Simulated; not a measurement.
Input

```
crystal:
  lattice:
    - [3.4520338953, 0.0, 0.0]
    - [-1.7260169476, 2.989549048, 0.0]
    - [0.0, 0.0, 31.2410292643]
  atoms:
    - { symbol: Cl, position: [0.0, 0.0, 0.4580597264], spin: 0.23 }
    - { symbol: Ni, position: [0.6666666667, 0.3333333333, 0.5], spin: 1.62 }
    - { symbol: Cl, position: [0.3333333333, 0.6666666667, 0.5419402736], spin: 0.23 }
  periodic: [true, true, false]
basis:
  ecutwfc: 420
kpoints:
  mp_grid: { grid: [9, 9, 1] }
hamiltonian:
  xc: pbe
  dispersion: d3bj
scf:
  occupations: { method: gaussian, width: 0.02 }
output:
  forces: true
  stress: true
  eigenvalues: true
  populations: true
  write_density: true
  write_potential: true
  elf: true
  volumetric_format: npy
magnetization:
  spin_polarized: true
relax:
  adjacent_minimum: "off"
  f_tol: 0.005
  max_steps: 80
  cell: { stress_2d_tol: 0.02 }
```

Run with:

```sh
dft run input.yaml --threads 2 --pin off --max-ram 6144MiB --backend cpu --events-out ev --progress --plain --runs-dir out
```

The fields are those of the run's last geometry, not of the input's.

Spin-polarised.

Level of theory: DFT PBE+D3(BJ), scalar-relativistic, plane waves, PAW.

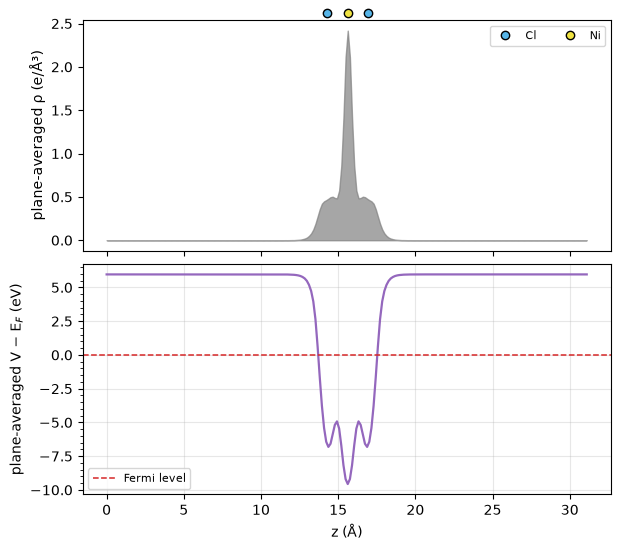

NiCl$_{2}$ (slab). Plane average of the electrostatic potential energy of an electron and of the valence pseudo-density across the slab. Circles mark the heights of the atoms.

How far above the Fermi level of the calculation is the vacuum level?

Answer. 6.0 eV. The slab has a gap, so where the Fermi level lies in it, or at its edge, is a convention, and this isn't a work function in the metallic sense.

How thick is the slab, and how wide the vacuum?

Answer. The outermost nuclei are 2.6 Å apart, in 3 atomic planes; the rest of the cell's height, 28.6 Å, is vacuum.

The PBE+D3(BJ) cell relaxation behind this (3 atoms in its input) needed 2.5 min of wall time on 2 threads (processor not recorded). The program was a development build.
